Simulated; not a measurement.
System: HfO₂, space group P4_2/nmc (No. 137).

Starting cell:
```
CELL_PARAMETERS angstrom
3.60430 0.00000 0.00000
0.00000 3.60430 0.00000
0.00000 0.00000 5.26397
ATOMIC_POSITIONS crystal
Hf 0.50000 0.50000 0.50000
Hf 0.00000 0.00000 0.00000
O 0.00000 0.50000 0.69325
O 0.50000 0.00000 0.80675
O 0.50000 0.00000 0.30675
O 0.00000 0.50000 0.19325
```

One of the inputs:
```
crystal:
  lattice:
    - [3.6033147751, 0.0, 0.0]
    - [0.0, 3.6033147751, 0.0]
    - [0.0, 0.0, 5.2506271942]
  atoms:
    - { symbol: Hf, position: [0.5, 0.5, 0.5] }
    - { symbol: Hf, position: [0.0, 0.0, 0.0] }
    - { symbol: O, position: [0.0, 0.5, 0.6950113373] }
    - { symbol: O, position: [0.5, 0.0, 0.8049886627] }
    - { symbol: O, position: [0.5, 0.0, 0.3049886627] }
    - { symbol: O, position: [0.0, 0.5, 0.1950113373] }
basis:
  ecutwfc: 420
kpoints:
  mp_grid: { grid: [6, 6, 4] }
hamiltonian:
  xc: pbe
scf:
  occupations: { method: gaussian, width: 0.02 }
output:
  forces: true
  stress: true
  eigenvalues: true
relax:
  adjacent_minimum: "off"
  f_tol: 0.005
  max_steps: 80
  cell: { stress_tol: 0.05 }
```

Run as:
```bash
dft run input.yaml --threads 2 --pin off --max-ram 5120MiB --backend cpu --events-out ev --progress --plain --runs-dir out
```

Calculation: third-order Birch-Murnaghan fit to density functional energies at scaled volumes of the given relaxed cell, shape and atoms relaxed at each volume (as far as symmetry leaves them free); energies count from the fitted minimum; plane waves with PAW datasets, Γ-centred k mesh. Level: PBE, no spin polarisation.

| setting | value |
| --- | --- |
| wave cutoff | 420 eV |
| k mesh | 6×6×4 |
| occupations | Gaussian |
| smearing width | 0.02 eV |

Describe the result: the energy above the minimum against volume. The volume takes the values 10.714, 11.055, 11.397, 11.739, 12.081 Å³/atom.

A third-order Birch–Murnaghan fit gives V0 = 11.40 Å³/atom, B0 = 167 GPa and B′ = 6.4. The energy above the minimum is 25.0 meV/atom at volume 10.714 Å³/atom and 18.4 meV/atom at 12.081 Å³/atom; the lowest computed point is at volume 11.397 Å³/atom (0.0 meV/atom), and no other minimum shows.

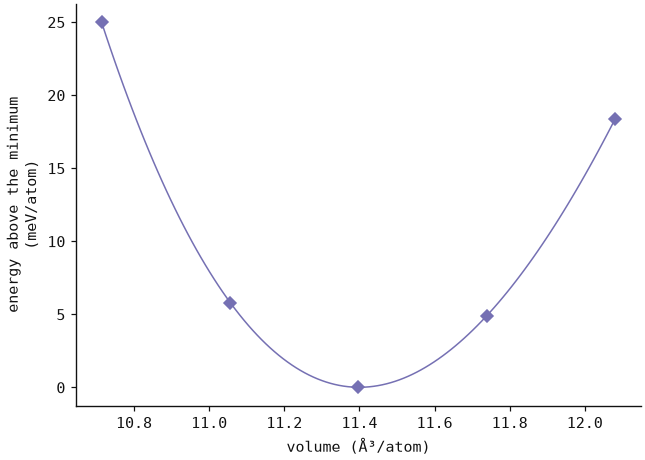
